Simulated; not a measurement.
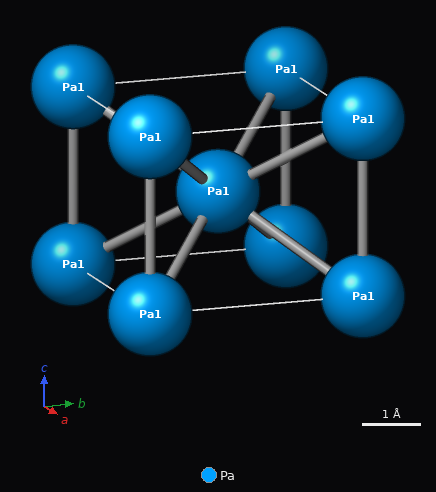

Figure 1. The structure as given in the input (ball-and-stick view of the cell 2 times as large as that of the calculation, set on its symmetry axes, seen slightly off an axis; atoms are numbered from 1 in the order of the input).

**Two runs on Pa**

System: Pa (1 atom in the cell).
Method of run A: DFT, PBEsol, PAW with the program's default frozen-core files, scalar-relativistic, no spin polarisation.

The structure derives from a Materials Project entry. Text and figures count atoms from 1; the logs count them from 0 in places.

Input file, run A:
```yaml
crystal:
  lattice:
    - [-1.9647934395, 1.9647934395, 1.5840513215]
    - [1.9647934395, -1.9647934395, 1.5840513215]
    - [1.9647934395, 1.9647934395, -1.5840513215]
  atoms:
    - { symbol: Pa, position: [0.0, 0.0, 0.0] }
kpoints:
  mp_grid: { grid: [13, 13, 13] }
  band_path:
    path:
      - [0.0, 0.0, 0.0]
      - [0.0, 0.0, 0.5]
      - [-0.5, 0.5, 0.5]
      - [0.0, 0.0, 0.0]
      - [0.4124967601, 0.4124967601, -0.4124967601]
      - [-0.4124967601, 0.5875032399, 0.4124967601]
      - [-0.5, 0.5, 0.5]
      - [0.0, 0.0, 0.5]
      - [0.25, 0.25, 0.25]
    npoints: 5
scf:
  occupations: { method: fermi_dirac, width: 0.05 }
hamiltonian:
  xc: pbesol
  pseudopotentials: { kind: paw }
output:
  forces: true
  stress: true
  eigenvalues: true
  efg: { contact_densities: true }
```

Hardware: 1 thread of an x86-64 CPU, shared host.

Output, shortened to warnings, some set-up lines, iterations and results (run A):
```
Basis set: ecut = 420 eV, 497 PW (Γ), exchange–correlation on 48×48×48 points (8 copies of the dense FFT grid, shifted against one another)
Symmetry: 16 space group operations
k-points: 196 of 2197
Initial density: superposition of atomic densities (neutral atoms: chi_scale 0, normalization atom), corrected by the library's trained network
[...]
SCF iter   1: F=—  HF=-13466.877364 eV  |F-HF|=—  |Δ(HF+E_count)|=         —  Δρ=1.16e-2  dr2=1.46e-2  ethr=1.77e-3  ⟨swp⟩=5.9  Hψ=17784  notcnv=0  defer=23
SCF iter   2: F=—  HF=-13466.878459 eV  |F-HF|=—  |Δ(HF+E_count)|=   1.10e-3  Δρ=7.11e-3  dr2=6.78e-3  ethr=1.12e-4  ⟨swp⟩=1.1  Hψ=4717  notcnv=0  defer=31
SCF iter   3: F=—  HF=-13466.878273 eV  |F-HF|=—  |Δ(HF+E_count)|=   1.86e-4  Δρ=6.69e-4  dr2=1.35e-4  ethr=5.21e-5  ⟨swp⟩=2.5  Hψ=4590  notcnv=0  defer=31
SCF iter   4: F=—  HF=-13466.878232 eV  |F-HF|=—  |Δ(HF+E_count)|=   4.07e-5  Δρ=2.73e-4  dr2=1.72e-5  ethr=1.04e-6  ⟨swp⟩=2.6  Hψ=3919  notcnv=0  defer=31
SCF iter   5: F=—  HF=-13466.878225 eV  |F-HF|=—  |Δ(HF+E_count)|=   7.24e-6  Δρ=2.71e-5  dr2=1.02e-7  ethr=1.33e-7  ⟨swp⟩=2.3  Hψ=4018  notcnv=0  defer=31
SCF iter   6: F=-13466.878225 eV  HF=-13466.878225 eV  |F-HF|=1.49e-10  |Δ(HF+E_count)|=   9.96e-9  Δρ=2.72e-6  dr2=9.90e-10  ethr=7.69e-10  ⟨swp⟩=7.6  Hψ=13630  notcnv=0
SCF 1 converged in 6 iterations: F = -13466.878225 eV  dr2 = 9.90e-10
NSCF: frozen V_eff on 41 k-points
SCF converged after 6 iterations
Free energy (F): -13466.878225 eV
Harris-Foulkes:  -13466.878225 eV  (|F-HF|=1.49e-10)
Internal energy: -13466.856354 eV  (E = F + TS)
E sigma→0 (E₀):  -13466.867290 eV
Entropy (-TS):   -0.021871 eV (-21.871 meV/atom)
Fermi energy:    20.328916 eV
--- Per-component energies (eV) ---
  E_band       = 65.795742
  E_kinetic    = 252.226161
  E_local      = -278.040309  (includes V_loc(G=0)·N_el)
  E_nonlocal   = 191.876948
  E_hartree    = 91.398814
  E_xc         = -235.531058
  E_vxc        = -180.945117  (∫ρ·V_xc dr)
  E_paw        = -12280.652205  (= ΣΔE_a)
  E_vpaw       = -102.119170  (= ΣTr[D̂ρ^β])
  E_aug_tail   = 0.000003  (compensation charges beyond the density's cutoff)
  E_ewald      = -1208.292470
  E_core_change = 0.157762  (= ΣΔE_core)
  E_smearing   = -0.021871  (= −TS)
  E_closure    = 0.000000  (closes the sum)
  Σ components = -13466.878225   (vs F -13466.878225, Δ=0.00e0)
--- Forces (eV/Å), atoms counted from 1 ---
  atom   1  Pa    -0.00000000     0.00000000    -0.00000000
  max |Σ_I F_I| component: 4.93e-32 eV/Å
--- Stress (GPa, compression-positive) ---
       -4.471816      -0.000000      -0.000000
       -0.000000      -4.471816      -0.000000
        0.000000       0.000000      -3.355293
  P = ⅓ Tr σ = -4.0996 GPa (-40.996 kbar)
--- PAW observables at the nuclei: V_zz in 10²¹ V/m², potentials from the cell's mean, atoms counted from 1 ---
  atom   1  Pa V_zz =   +23.650204   η = 0.0000   by run symmetry: allowed
            electrostatic potential = -20824.032603 V   contact ρ = 33695462.064527 e/Å³
```

The input of run B differs as follows (lines with − go, lines with + come):
```diff
-  xc: pbesol
+  xc: pbe
```

Predict how the results change.

The total energies belong to different methods, so their difference says nothing on which is more stable or more accurate. The pressure goes from −4.10 to 1.28 GPa. The functional changes from PBEsol to PBE. Along LDA, PBEsol, PBE and RPBE the binding weakens and the preferred volume grows, so the same cell is under more pressure with the later ones. The number of SCF iterations is the same.

Output, shortened to warnings, some set-up lines, iterations and results (run B):
```
Basis set: ecut = 420 eV, 497 PW (Γ), exchange–correlation on 48×48×48 points (8 copies of the dense FFT grid, shifted against one another)
Symmetry: 16 space group operations
k-points: 196 of 2197
Initial density: superposition of atomic densities (neutral atoms: chi_scale 0, normalization atom), corrected by the library's trained network
[...]
SCF iter   1: F=—  HF=-13647.810025 eV  |F-HF|=—  |Δ(HF+E_count)|=         —  Δρ=1.15e-2  dr2=1.30e-2  ethr=1.77e-3  ⟨swp⟩=5.9  Hψ=17911  notcnv=0  defer=23
SCF iter   2: F=—  HF=-13647.813638 eV  |F-HF|=—  |Δ(HF+E_count)|=   3.61e-3  Δρ=7.01e-3  dr2=5.66e-3  ethr=1.00e-4  ⟨swp⟩=1.1  Hψ=4720  notcnv=0  defer=31
SCF iter   3: F=—  HF=-13647.814972 eV  |F-HF|=—  |Δ(HF+E_count)|=   1.33e-3  Δρ=6.32e-4  dr2=1.13e-4  ethr=4.36e-5  ⟨swp⟩=2.8  Hψ=4810  notcnv=0  defer=31
SCF iter   4: F=—  HF=-13647.814944 eV  |F-HF|=—  |Δ(HF+E_count)|=   2.81e-5  Δρ=2.24e-4  dr2=1.11e-5  ethr=8.68e-7  ⟨swp⟩=2.7  Hψ=4060  notcnv=0  defer=31
SCF iter   5: F=—  HF=-13647.814941 eV  |F-HF|=—  |Δ(HF+E_count)|=   3.07e-6  Δρ=2.71e-5  dr2=1.40e-7  ethr=8.55e-8  ⟨swp⟩=2.2  Hψ=3972  notcnv=0  defer=31
SCF iter   6: F=-13647.814941 eV  HF=-13647.814941 eV  |F-HF|=3.75e-10  |Δ(HF+E_count)|=   2.21e-8  Δρ=2.39e-6  dr2=5.57e-10  ethr=7.69e-10  ⟨swp⟩=7.9  Hψ=13801  notcnv=0
SCF 1 converged in 6 iterations: F = -13647.814941 eV  dr2 = 5.57e-10
NSCF: frozen V_eff on 41 k-points
SCF converged after 6 iterations
Free energy (F): -13647.814941 eV
Harris-Foulkes:  -13647.814941 eV  (|F-HF|=3.75e-10)
Internal energy: -13647.793013 eV  (E = F + TS)
E sigma→0 (E₀):  -13647.803977 eV
Entropy (-TS):   -0.021928 eV (-21.928 meV/atom)
Fermi energy:    20.479984 eV
--- Per-component energies (eV) ---
  E_band       = 67.754425
  E_kinetic    = 252.408556
  E_local      = -276.498742  (includes V_loc(G=0)·N_el)
  E_nonlocal   = 190.190469
  E_hartree    = 91.516729
  E_xc         = -236.787668
  E_vxc        = -180.793744  (∫ρ·V_xc dr)
  E_paw        = -12460.329891  (= ΣΔE_a)
  E_vpaw       = -100.585803  (= ΣTr[D̂ρ^β])
  E_aug_tail   = 0.000003  (compensation charges beyond the density's cutoff)
  E_ewald      = -1208.292470
  E_smearing   = -0.021928  (= −TS)
  E_closure    = 0.000000  (closes the sum)
  Σ components = -13647.814941   (vs F -13647.814941, Δ=0.00e0)
--- Forces (eV/Å), atoms counted from 1 ---
  atom   1  Pa    -0.00000000     0.00000000     0.00000000
  max |Σ_I F_I| component: 4.93e-32 eV/Å
--- Stress (GPa, compression-positive) ---
        0.743451       0.000000       0.000000
        0.000000       0.743451       0.000000
        0.000000       0.000000       2.346410
  P = ⅓ Tr σ = 1.2778 GPa (12.778 kbar)
--- PAW observables at the nuclei: V_zz in 10²¹ V/m², potentials from the cell's mean, atoms counted from 1 ---
  atom   1  Pa V_zz =   +23.868014   η = 0.0000   by run symmetry: allowed
            electrostatic potential = -20824.002996 V   contact ρ = 33738341.672322 e/Å³
```

The two runs side by side:

| quantity | run A | run B |
| --- | --- | --- |
| outcome | converged | converged |
| free energy per atom (eV) | −13466.8782 | −13647.8149 |
| energy per atom, smearing taken to zero (eV) | −13466.8673 | −13647.8040 |
| pressure (GPa) | −4.10 | 1.28 |
| largest force (eV/Å) | 0.000 | 0.000 |
| SCF iterations | 6 | 6 |
| irreducible k-points | 196 | 196 |
| plane waves at Γ | 497 | 497 |
| wall time (shared host) | 3.6 s | 3.9 s |

For both runs: Warnings: the field gradients leave out spin–orbit coupling. Spin–orbit coupling is left out, which matters for Pa.
